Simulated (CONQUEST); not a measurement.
**WS2: single-point calculation at one volume of an equation of state**

System: WS2 (P6₃/mmc, 12 atoms in the cell).
Method: Kohn-Sham DFT of a periodic cell, LDA, PseudoDojo NC LDA, no spin polarisation (CONQUEST 1.3).

The structure derives from an entry of the Crystallography Open Database. It belongs to a series of runs on one base structure; here: volume scaled by 1.0.

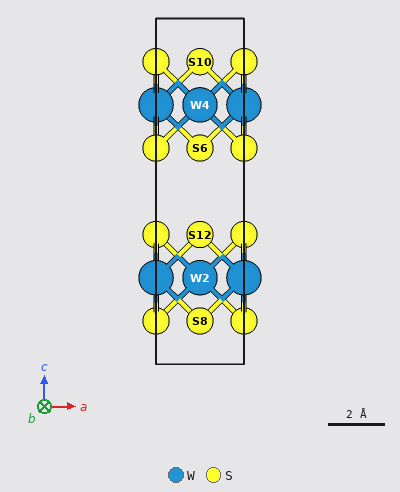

The input geometry (ball-and-stick view of the cell of the calculation, along the b axis; atoms are numbered from 1 in the order of the input). Near neighbours in the crystal (not all of them lie inside the picture): W has 6 S at 2.41 Å; S has 3 W at 2.41 Å.

### The input
```
IO.Title WS2
IO.Coordinates coords.dat
IO.FractionalAtomicCoords T
IO.Iprint 2
IO.Iprint_init 1
General.NumberOfSpecies 2
General.PseudopotentialType hamann
AtomMove.TypeOfRun static
AtomMove.FullStress T
Grid.PointsAlongX 32
Grid.PointsAlongY 60
Grid.PointsAlongZ 120
DM.SolutionMethod diagon
Diag.MPMesh T
Diag.GammaCentred T
Diag.MPMeshX 8
Diag.MPMeshY 5
Diag.MPMeshZ 3
Diag.kT 0.00183747
minE.SCTolerance 1e-6
SC.MaxIters 100
IO.AtomChargeOutput T
SC.KerkerPreCondition T
SC.KerkerFactor 0.3
SC.LinearMixingFactor 0.3
%block ChemicalSpeciesLabel
1 183.850 W
2 32.070 S
%endblock
```

Machine: 1 thread of Intel Xeon (Granite Rapids), 32 GiB of memory available, shared host.

Launched with:
```bash
OMP_NUM_THREADS=1 Conquest
```

### What the program printed
```
Simulation cell dimensions:     6.0093 a0 x    10.4085 a0 x    23.6216 a0

      Atomic coordinates (a0)
         Atom         X         Y         Z  Species
            1    0.0000    3.4695    5.9054        1
            2    3.0047    8.6737    5.9054        1
            3    0.0000    6.9390   17.7162        1
            4    3.0047    1.7347   17.7162        1
            5    0.0000    3.4695   14.7635        2
            6    3.0047    8.6737   14.7635        2
            7    0.0000    6.9390    2.9527        2
            8    3.0047    1.7347    2.9527        2
            9    0.0000    3.4695   20.6689        2
           10    3.0047    8.6737   20.6689        2
           11    0.0000    6.9390    8.8581        2
           12    3.0047    1.7347    8.8581        2

         Monkhorst-Pack mesh:   8 x   5 x   3 gamma-centred
        This calculation includes non-local pseudopotentials,
         with a maximum core radius of      7.87260436

    Job title: WS2
    Job to be run: static calculation

    Ground state search:
      Support functions represented with PAO basis
      1:1 PAO to SF mapping
      Non-spin-polarised electrons
      Solving for the K matrix using diagonalisation
      Using Fermi-Dirac smearing

    Integration grid size:     32 x   60 x  120

    Integration grid spacing:  0.188 a0 x 0.173 a0 x 0.197 a0

    Number of species:  2
    --------------------------------------------------------
    |   #  mass (au)  Charge (e)  SF Rad (a0)  NSF  Label  |
    --------------------------------------------------------
    |   1    183.850      14.000        8.071   19  W      |
    |   2     32.070       6.000        6.299   13  S      |
    --------------------------------------------------------
          SCF tolerance:                 0.00000100
          SCF iterations:               100

    LibXC version:  6. 2. 2
    Using the LDA functional Slater exchange
    Using the LDA functional Perdew & Wang

           radial cut-off to be used is taken to be max PAO cut-off radius for this species:    7.872604

           greatest ang. mom. for making density from PAOs:  2

           radial cut-off to be used is taken to be max PAO cut-off radius for this species:    6.083497

           greatest ang. mom. for making density from PAOs:  2
    Minimum blocs/proc is     3600. Maximum blocs/proc is     3600
    set_atom_dens: In set_atomic_density, electrons :     104.000000000000
 matrix_size & matrix_size_padH =          180         180

    Screened ion int: energy:    -278.781050780136 Ha

    new_SC_potl: Starting.  Tolerance:  0.10000E-05

    PulayMixSC: Starting Pulay mixing, A_up =  0.300 A_dn =  0.300
    PulayMixSC: Spin non-polarised calculation.
    PulayMixSC: with Kerker preconditioning, q0 =  0.300
          Harris-Foulkes Energy            :      -392.484102974422626 Ha
          (TS=0 as O(N) or entropic contribution is negligible)
          DFT Total Energy                 :      -392.387396895734241 Ha
          Total number of electrons        :       104.000000000004775
    PulayMixSC: Pulay iteration     1 residual:              0.15101E-02
          Harris-Foulkes Energy            :      -392.467831811229530 Ha
          (TS=0 as O(N) or entropic contribution is negligible)
          DFT Total Energy                 :      -392.417303833944516 Ha
          Total number of electrons        :       104.000029632424130
    PulayMixSC: Pulay iteration     2 residual:              0.11539E-02
          Harris-Foulkes Energy            :      -392.448096489204261 Ha
          (TS=0 as O(N) or entropic contribution is negligible)
          DFT Total Energy                 :      -392.438145129528095 Ha
          Total number of electrons        :       104.000110466859482
    PulayMixSC: Pulay iteration     3 residual:              0.32642E-03
          Harris-Foulkes Energy            :      -392.446205459666317 Ha
          (TS=0 as O(N) or entropic contribution is negligible)
          DFT Total Energy                 :      -392.444917989233033 Ha
          Total number of electrons        :       104.000092183122248
    PulayMixSC: Pulay iteration     4 residual:              0.15251E-03
          Harris-Foulkes Energy            :      -392.445943317098227 Ha
          (TS=0 as O(N) or entropic contribution is negligible)
          DFT Total Energy                 :      -392.444401378511429 Ha
          Total number of electrons        :       104.000102750275886
    PulayMixSC: Pulay iteration     5 residual:              0.93153E-04
          Harris-Foulkes Energy            :      -392.445615203075931 Ha
          (TS=0 as O(N) or entropic contribution is negligible)
          DFT Total Energy                 :      -392.445322158056626 Ha
          Total number of electrons        :       104.000099000961697
    PulayMixSC: Pulay iteration     6 residual:              0.40827E-04
          Harris-Foulkes Energy            :      -392.445573920462436 Ha
          (TS=0 as O(N) or entropic contribution is negligible)
          DFT Total Energy                 :      -392.445406224877161 Ha
          Total number of electrons        :       104.000102005416068
    PulayMixSC: Pulay iteration     7 residual:              0.32945E-04
          Harris-Foulkes Energy            :      -392.445549191887949 Ha
          (TS=0 as O(N) or entropic contribution is negligible)
          DFT Total Energy                 :      -392.445528699709030 Ha
          Total number of electrons        :       104.000100433550188
    PulayMixSC: Pulay iteration     8 residual:              0.13478E-04
          Harris-Foulkes Energy            :      -392.445547529884834 Ha
          (TS=0 as O(N) or entropic contribution is negligible)
          DFT Total Energy                 :      -392.445536848957715 Ha
          Total number of electrons        :       104.000099962142741
    PulayMixSC: Pulay iteration     9 residual:              0.11073E-04
          Harris-Foulkes Energy            :      -392.445546554782538 Ha
          (TS=0 as O(N) or entropic contribution is negligible)
          DFT Total Energy                 :      -392.445540815900131 Ha
          Total number of electrons        :       104.000099614401421
    PulayMixSC: Pulay iteration    10 residual:              0.91709E-05
          Harris-Foulkes Energy            :      -392.445544604289239 Ha
          (TS=0 as O(N) or entropic contribution is negligible)
          DFT Total Energy                 :      -392.445543947779129 Ha
          Total number of electrons        :       104.000099327022411
    PulayMixSC: Pulay iteration    11 residual:              0.28707E-05
          Harris-Foulkes Energy            :      -392.445544349751913 Ha
          (TS=0 as O(N) or entropic contribution is negligible)
          DFT Total Energy                 :      -392.445544237339504 Ha
          Total number of electrons        :       104.000099539773913
    PulayMixSC: Pulay iteration    12 residual:              0.21709E-05
          Harris-Foulkes Energy            :      -392.445544312473203 Ha
          (TS=0 as O(N) or entropic contribution is negligible)
          DFT Total Energy                 :      -392.445544268546314 Ha
          Total number of electrons        :       104.000099591959724
    PulayMixSC: Pulay iteration    13 residual:              0.18294E-05
          Harris-Foulkes Energy            :      -392.445544303104725 Ha
          (TS=0 as O(N) or entropic contribution is negligible)
          DFT Total Energy                 :      -392.445544281933394 Ha
          Total number of electrons        :       104.000099541033080
    PulayMixSC: Pulay iteration    14 residual:              0.68664E-06
    PulayMixSC: Reached SCF tolerance of  0.68664E-06 after     14 iterations
      | Number of electrons      =       104.000100
      |* band energy as 2Tr[K.H] =       -93.284536048097976 Ha
      |  screened ion-ion energy =      -278.781050780135558 Ha
      |  Ha correction           =         0.742347419976433 Ha
      |  XC correction           =       -21.122268139727673 Ha
      |* Harris-Foulkes energy   =      -392.445544303104725 Ha
      |* DFT total energy        =      -392.445544281933394 Ha
      |  estimated accuracy      =        -0.000000021171331 Ha

    force: Forces on atoms (Ha/a0)
    force:  Atom   X              Y              Z
    force:     1  -0.0000000013  -0.0001543533  -0.0000000000
    force:     2  -0.0000000013  -0.0001543533   0.0000000000
    force:     3  -0.0000000026   0.0001543572  -0.0000000000
    force:     4  -0.0000000026   0.0001543572  -0.0000000000
    force:     5   0.0000000001  -0.0000369498  -0.0016785890
    force:     6   0.0000000001  -0.0000369498  -0.0016785890
    force:     7  -0.0000000003   0.0000369500  -0.0016785890
    force:     8  -0.0000000003   0.0000369500  -0.0016785890
    force:     9   0.0000000001  -0.0000369498   0.0016785890
    force:    10   0.0000000001  -0.0000369498   0.0016785890
    force:    11  -0.0000000003   0.0000369500   0.0016785890
    force:    12  -0.0000000003   0.0000369500   0.0016785890

    force: Maximum force :        0.00167859(Ha/a0) on atom        12 in z direction
    force: Force Residual:        0.00137379 Ha/a0
    force: Total stress:          3.60061440    -0.00000006     0.00000000 GPa
                            -0.00000012     3.64158654    -0.00000000
                             0.00000000     0.00000000     1.19350910
    force: Average pressure:     -2.81190335 GPa

    force: Finished force
    get_E_and_F: Change in energy during last step of electronic optimisation:  0.93685E-08

    BIBLIOGRAPHY: Please consider citing the following references in the conquest.bib file

    CONQUEST:         Bowler2002pt, Miyazaki2004, Nakata2020
    Basis:            Bowler2019
    DM:               Bowler:2006xr
    Pseudopotentials: Hamann2013, Bowler2019
    XC references from LibXC:
      P. A. M. Dirac.,  Math. Proc. Cambridge Philos. Soc. 26, 376 (1930)
```

### File coords.dat
```
    6.0093290763     0.0000000000     0.0000000000
    0.0000000000    10.4084632794     0.0000000000
    0.0000000000     0.0000000000    23.6215765578
12
  0.0000000000   0.3333333330   0.2500000000 1 T T T
  0.5000000000   0.8333333330   0.2500000000 1 T T T
  0.0000000000   0.6666666670   0.7500000000 1 T T T
  0.5000000000   0.1666666670   0.7500000000 1 T T T
  0.0000000000   0.3333333330   0.6250000000 2 T T T
  0.5000000000   0.8333333330   0.6250000000 2 T T T
  0.0000000000   0.6666666670   0.1250000000 2 T T T
  0.5000000000   0.1666666670   0.1250000000 2 T T T
  0.0000000000   0.3333333330   0.8750000000 2 T T T
  0.5000000000   0.8333333330   0.8750000000 2 T T T
  0.0000000000   0.6666666670   0.3750000000 2 T T T
  0.5000000000   0.1666666670   0.3750000000 2 T T T
```

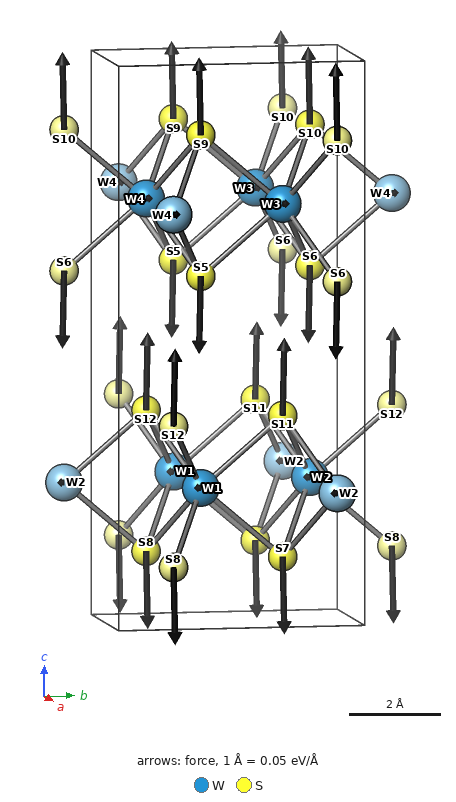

Forces on the atoms as black arrows (ball-and-stick view of the cell of the calculation, seen slightly off an axis; neighbours outside the cell are drawn fainter; atoms are numbered from 1 in the order of the input). The largest act on all 8 S atoms (0.09 eV/Å). The geometry is not a stationary point of this energy.

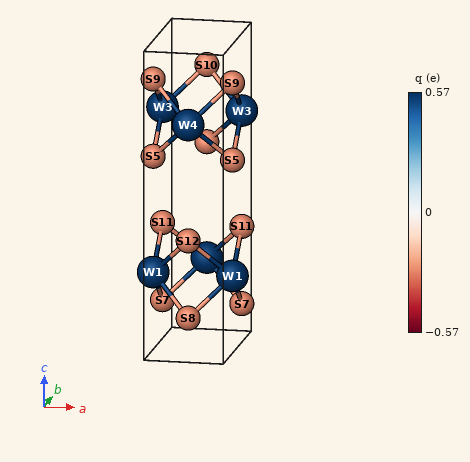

Mulliken charges, as the colour of each atom (ball-and-stick view of the cell of the calculation, seen slightly off an axis; atoms are numbered from 1 in the order of the input). By element: W +0.54 and S −0.27 e.

### Results in brief

- outcome: converged
- space group (tolerance 0.01 Å): P6₃/mmc (194)
- electrons treated: 104
- free energy: −10678.9873 eV
- Fermi energy: −4.976 eV
- gap on the k-point mesh: 1.04 eV
- pressure: −2.81 GPa
- largest force (length of the vector): 0.086 eV/Å
- wall time: 3.6 min
- peak memory: 1.7 GiB

### Notes

Spin–orbit coupling is left out, which matters for W.
